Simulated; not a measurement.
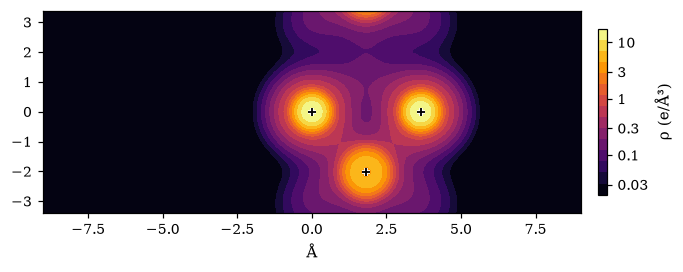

The valence electron density on a plane through atoms (crosses mark nuclei in the plane).

Method: DFT PBE+D3(BJ), scalar-relativistic, plane waves, PAW.

Candidates:
A. SiC, a = 4.35 Å, b = 4.35 Å, c = 4.35 Å, α = 90.00°, β = 90.00°, γ = 90.00°. Space group F-43m.
B. Te2W, a = 3.51 Å, b = 3.51 Å, c = 17.35 Å, α = 90.00°, β = 90.00°, γ = 120.00°. Space group P-6m2; a cell that goes back to a database of computed crystals (as listed there, or changed since), not necessarily the ambient phase.

Which candidate gave the map?

Answer. Candidate B: Te2W on the (110) plane of the conventional cell, which holds Te and W. Te–W (2.73 Å): ρ at the midpoint is about 0.47 e/Å³.

Run times: of two timed runs behind this, the shorter took 2.2 s of wall time and the longer 7.3 s, on 1 to 2 threads of AMD EPYC 9R45 (Zen 5) or Intel Xeon 6975P-C (Granite Rapids). Shared hosts; development build.
